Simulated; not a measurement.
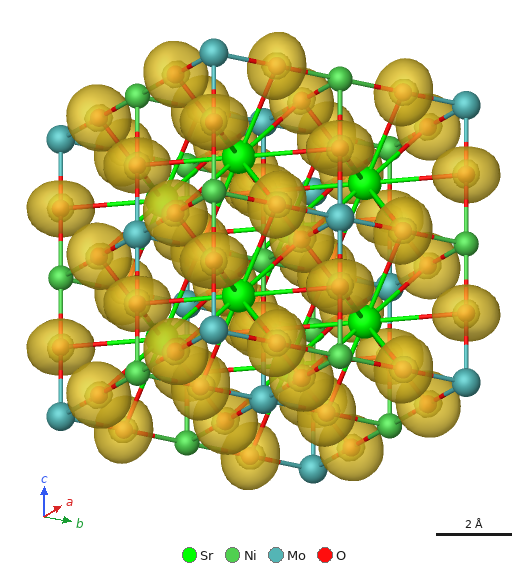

Figure 1: Sr2NiMoO6. Isosurface of the electron localisation function at 0.7 (yellow), seen at an oblique angle. Only the valence region is drawn (cores and ρ < 0.01 e/Å³ removed). Sticks mark near contacts.

Space group Fm-3m; not relaxed (largest force 1.7 eV/Å); computed without spin polarisation; Hubbard U of 6.2 eV on Ni d and 4.38 eV on Mo d only.

The calculation used DFT PBE+U, scalar-relativistic, plane waves, PAW.

Core electrons are frozen (PAW), and the valence fields are smoothed inside the atomic spheres.

Input file:

```
crystal:
  lattice:
    - [0.0, 3.939, 3.939]
    - [3.939, 0.0, 3.939]
    - [3.939, 3.939, 0.0]
  atoms:
    - { symbol: Sr, position: [0.25, 0.25, 0.25] }
    - { symbol: Sr, position: [0.75, 0.75, 0.75] }
    - { symbol: Ni, position: [0.5, 0.5, 0.5] }
    - { symbol: Mo, position: [0.0, 0.0, 0.0] }
    - { symbol: O, position: [0.75, 0.25, 0.25] }
    - { symbol: O, position: [0.25, 0.75, 0.25] }
    - { symbol: O, position: [0.25, 0.75, 0.75] }
    - { symbol: O, position: [0.75, 0.25, 0.75] }
    - { symbol: O, position: [0.25, 0.25, 0.75] }
    - { symbol: O, position: [0.75, 0.75, 0.25] }
basis:
  ecutwfc: 420
kpoints:
  mp_grid: { grid: [6, 6, 6] }
hamiltonian:
  xc: pbe
  hubbard:
    sites:
      - { species: Ni, l: d, u_eff: 6.2 }
      - { species: Mo, l: d, u_eff: 4.38 }
scf:
  occupations: { method: gaussian, width: 0.02 }
output:
  forces: true
  stress: true
  eigenvalues: true
  write_density: true
  write_potential: true
  elf: true
  volumetric_format: npy
```

Run with:

```sh
dft run input.yaml --threads 2 --pin off --max-ram 5120MiB --backend cpu --events-out ev --progress --plain --runs-dir out
```

Below, planes, directions and counts refer to the conventional cell (a = 7.88 Å, b = 7.88 Å, c = 7.88 Å, α = 90.00°, β = 90.00°, γ = 90.00°).

Identify the bonds, lone pairs and shells in this picture.

At this value the surface marks out 24 regions wrapped around O (the valence shell of each), counted in one cell of 40 atoms. Any copies at cell faces, edges or corners count once. Profiles from the grid: Ni–O (1.97 Å): the ELF peaks at about 0.80 in the valence shell of O, 0.6 Å from its nucleus, and is about 0.15 at the midpoint (no shared electron pair shows on this line). Mo–O (1.97 Å): the ELF peaks at about 0.75 in the valence shell of O, 0.6 Å from its nucleus, and drops to about 0.25 between the two atoms; no shared electron pair shows on this line.

Does the calculation give a band gap?

It has no gap at the Fermi level in this calculation; for some compounds with open d or f shells that is a failure of the functional, or of the magnetic order tried, and not a property.

Timing: the PBE+U single point behind this (10 atoms in its input) took 18 s on 2 threads of Arm Neoverse N1, with a peak memory of 0.54 GiB. The host was shared, and the program was a development build.
